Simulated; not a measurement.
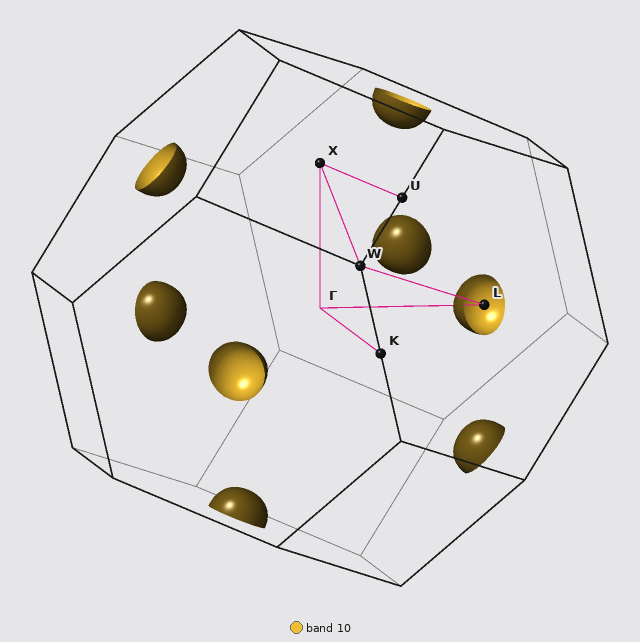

Constant-energy surfaces of TlCl (space group Fm-3m, No. 225), 0.10 eV below the valence-band maximum (one colour a band).

All numbers here come from DFT PBE, scalar-relativistic, plane waves, PAW; levels and slopes on a dense k mesh at the converged density. No spin polarisation. The levels come from a k mesh of 32×32×32 points. The geometry was not relaxed. The cell comes from a database of computed structures, not from a measurement.

Masses come from a second pass at points close to the extrema; at the energies drawn a band may no longer be parabolic.

Describe the band extrema that these surfaces surround.

Answer. Band 10 forms the valence edge. Within this energy: four equivalent maxima at L, principal masses 0.45, 0.48 and 0.48 mₑ.

Spin-orbit coupling, left out here, can change the gap, its kind, the place of the band edges and the masses, since the compound holds Tl.

Time for the whole run: 38 s on 1 thread of Arm Neoverse V1, on a shared host, peak memory 0.69 GiB.
